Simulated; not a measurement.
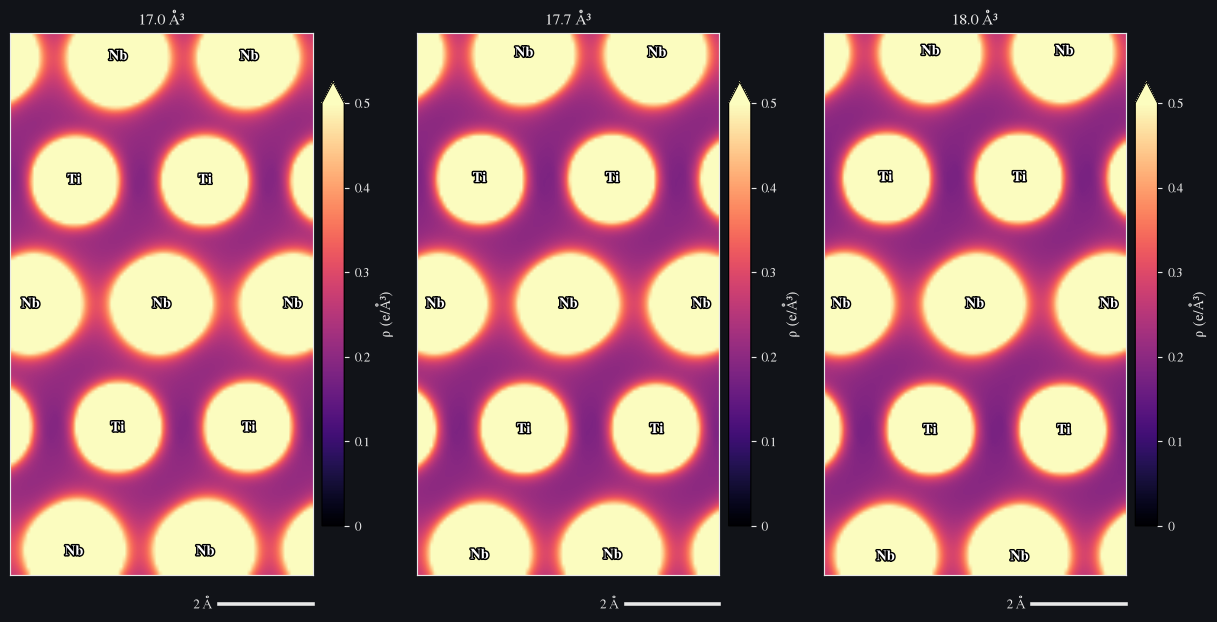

TiNb. The valence pseudo-density of cells scaled evenly to different volumes (given per atom above each panel), on the (011̄) plane of each (indices in the axes of the cell below), at one length scale and on one colour scale.

A structure from a database of computed crystals, not necessarily the ambient phase.

These are results of an electronic-structure code, Kohn-Sham DFT of a periodic cell, HSE06, built-in PAW, not measurements.

Core electrons are frozen (PAW), and the valence fields are smoothed inside the atomic spheres.

The largest cell:

```
Nb Ti
1.0
     1.66260   -2.34855    0.00000
     1.66260    2.34855    0.00000
     0.00000    0.00000    4.70708
Nb Ti
1 1
Direct
  0.00000 0.00000 0.00000
  0.50000 0.50000 0.50000
```

| volume (Å³/atom) | Ti–Ti contact in the plane (Å) | ρ at its midpoint (e/Å³) | pressure (GPa) | 
| --- | --- | --- | --- |
| 16.97 | 2.802 | 0.191 | 4.2 | 
| 17.32 | 2.821 | ? | ? | 
| 17.67 | 2.840 | 0.182 | −2.0 | 
| 18.03 | 2.859 | 0.177 | −4.7 | 
| 18.38 | 2.877 | 0.173 | −7.2 | 

Estimate the missing row, and compare with the calculation.

Answer. Over the known rows ln ρ falls by 1.33 per Å of Ti–Ti distance (a least-squares line), which gives 0.186 e/Å³ at 2.821 Å; the calculation gives 0.186 e/Å³. For the pressure, a straight line in volume between the neighbouring rows gives 1.1 GPa; the calculation gives 1.0.

Timing: 5 timed runs behind this (HSE06 single point; inputs of 2 atoms) needed 18 to 43 s of wall time each (median 25 s), on one NVIDIA H100 GPU, with 2 threads of AMD EPYC 7R13 (Zen 3). The hosts were shared, so the times are rough. The program was a development build.
